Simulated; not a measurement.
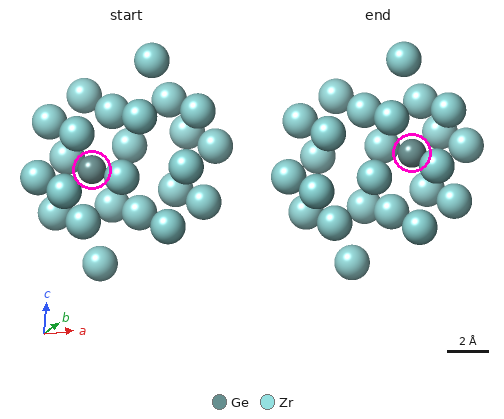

The two relaxed end points of a path for a defect cell of composition Zr16Ge (17 atoms in the cell). The picture is a spheres-only view of the atoms within 5.4 Å of the middle of the path, seen slightly off an axis. The moving atom is ringed, with any periodic copies.

The calculation used DFT PBE, scalar-relativistic, plane waves, PAW.

Input
```yaml
crystal:
  lattice:
    - [4.8517212588, -2.8011425748, 5.165465592]
    - [0.0, 5.6022851496, 5.165465592]
    - [-4.8517212588, -2.8011425747, 5.165465592]
  atoms:
    - { symbol: Ge, position: [0.2855211695, 0.3038586353, 0.6371919687] }
    - { symbol: Zr, position: [0.9698241749, 0.638679499, 0.6425497607] }
    - { symbol: Zr, position: [0.6237861162, 0.3242734036, 0.3243336703] }
    - { symbol: Zr, position: [0.9698241749, 0.3092164273, 0.9720128323] }
    - { symbol: Zr, position: [0.3037198315, 0.6385770032, 0.3029390222] }
    - { symbol: Zr, position: [0.6237861162, 0.9910003369, 0.6576067369] }
    - { symbol: Zr, position: [0.9691669472, 0.9786702481, 0.3120035814] }
    - { symbol: Zr, position: [0.632377883, 0.6376200313, 0.9709533646] }
    - { symbol: Zr, position: [0.3037198315, 0.9696056889, 0.9719103366] }
    - { symbol: Zr, position: [0.3752069246, 0.6674703252, 0.6794629901] }
    - { symbol: Zr, position: [0.0414441588, 0.3535909087, 0.3553045097] }
    - { symbol: Zr, position: [0.3752069246, 0.3461296568, 0.0008036585] }
    - { symbol: Zr, position: [0.6964169092, 0.7067088529, 0.3572337286] }
    - { symbol: Zr, position: [0.0414441588, 0.0219711763, 0.6869242421] }
    - { symbol: Zr, position: [0.3671904375, 0.0361795711, 0.3695129045] }
    - { symbol: Zr, position: [0.0305028882, 0.6914367289, 0.0247700623] }
    - { symbol: Zr, position: [0.6964169092, 0.0239003953, 0.0400421862] }
basis:
  ecutwfc: 420
  xc_grid: 2
kpoints:
  mp_grid: { grid: [3, 3, 3], shift: [0.0, 0.0, 0.0] }
hamiltonian:
  xc: pbe
scf:
  occupations: { method: gaussian, width: 0.1 }
output:
  forces: true
neb:
  images: 5
  f_tol: 0.05
  max_iterations: 70
  order_check: false
  final_atoms:
    - { symbol: Ge, position: [0.7144790186, 0.3628079116, 0.6961412449] }
    - { symbol: Zr, position: [0.9585560385, 0.6446953411, 0.6464090567] }
    - { symbol: Zr, position: [0.6247931874, 0.3205369106, 0.332529495] }
    - { symbol: Zr, position: [0.9585560385, 0.3130757234, 0.9780286745] }
    - { symbol: Zr, position: [0.3035833176, 0.64276618, 0.2932909754] }
    - { symbol: Zr, position: [0.6247931874, 0.9991961617, 0.6538702439] }
    - { symbol: Zr, position: [0.9694973684, 0.9752297949, 0.3085631282] }
    - { symbol: Zr, position: [0.6328098071, 0.6304869492, 0.9638202825] }
    - { symbol: Zr, position: [0.3035833176, 0.9599576421, 0.9760995133] }
    - { symbol: Zr, position: [0.376213653, 0.6756665457, 0.6757267353] }
    - { symbol: Zr, position: [0.0301755993, 0.3574503388, 0.361320581] }
    - { symbol: Zr, position: [0.376213653, 0.3423934019, 0.008999879] }
    - { symbol: Zr, position: [0.6962799594, 0.6970610416, 0.3614233291] }
    - { symbol: Zr, position: [0.0301755993, 0.0279872477, 0.6907836722] }
    - { symbol: Zr, position: [0.3676218174, 0.0290467723, 0.3623801056] }
    - { symbol: Zr, position: [0.0308329227, 0.687996486, 0.0213298193] }
    - { symbol: Zr, position: [0.6962799594, 0.0280899958, 0.0303943749] }
```

Launched with:
```bash
dft run input.yaml --threads 4 --pin off --max-ram 8192MiB --backend cpu --events-out ev --progress --plain --runs-dir out
```

### Predict the minimum-energy path and its barrier.

The barrier is about 1.36 eV in both directions, with image 3 at the top; the ends have the same energy. The Ge atom travels furthest, 3.50 Å from end to end, roughly along +a, on a straight line. At the highest image its nearest neighbour (Zr) is 2.81 Å away, against 3.03 Å at the start, and the surrounding atoms stand up to 0.26 Å off the mean of their end positions. The band is converged.

Energies of the converged images:

```
image  path (Å)  E (eV)
    0      0.00   0.000
    1      0.61   0.430
    2      1.22   1.095
    3      1.84   1.364
    4      2.45   1.095
    5      3.06   0.430
    6      3.67   0.000
```

The geometry at the top of the path:

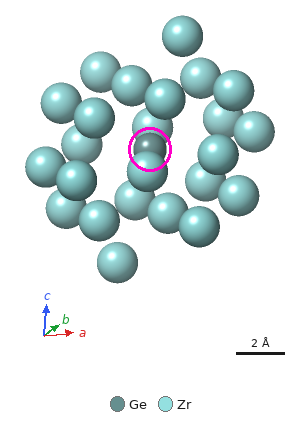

Limits of the set-up: the periodic images lie only 7.6 Å apart, so the values are limited by the cell's size.

Cost: the PBE path search behind this (17 atoms in its input) took 16 min of wall time on 4 threads of Arm Neoverse V2, with a peak memory of 3.5 GiB. The host was shared, and the program was a development build.
